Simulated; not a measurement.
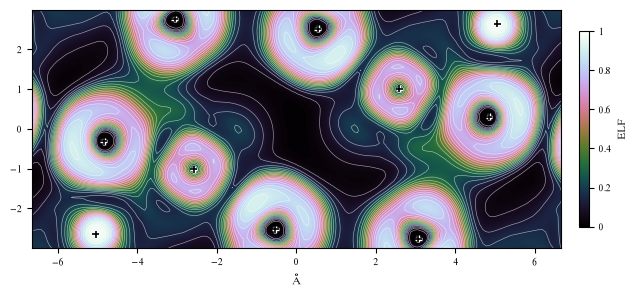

The ELF on a plane through atoms (crosses mark nuclei in the plane).

These are results of DFT, PAW plane waves, PBE, not measurements.

Candidates:
A. BaYb₂NiO₅, a = 3.75 Å, b = 5.71 Å, c = 11.05 Å, α = 90.00°, β = 90.00°, γ = 90.00°. Space group Immm; not relaxed (largest force 1.0 eV/Å); computed pressure about 4 GPa in this cell; computed without spin polarisation; no Hubbard U on the f states and no spin–orbit coupling.
B. GaAgTe₂, a = 6.32 Å, b = 6.32 Å, c = 11.99 Å, α = 90.00°, β = 90.00°, γ = 90.00°. Space group I-42d; computed pressure about 3 GPa in this cell.
C. CoMo₂S₄, a = 12.62 Å, b = 3.26 Å, c = 5.86 Å, α = 90.00°, β = 115.50°, γ = 90.00°. Space group C2/m; not relaxed (largest force 0.9 eV/Å); computed without spin polarisation.

**Which system is this?**

Candidate C: CoMo₂S₄ on the (010) plane of the conventional cell, which holds Co, S and Mo. Co–S (2.34 Å): the ELF peaks at about 0.85 in the valence shell of S, 0.8 Å from its nucleus, and is about 0.45 at the midpoint. Mo–S (2.36 Å): the ELF peaks at about 0.80 in the valence shell of S, 0.8 Å from its nucleus, and is about 0.35 at the midpoint.

Time and hardware: 3 timed runs behind this (inputs of 7 to 9 atoms) needed 22 s to 2.2 min of wall time each, on one thread (processor not recorded). The program was a development build.
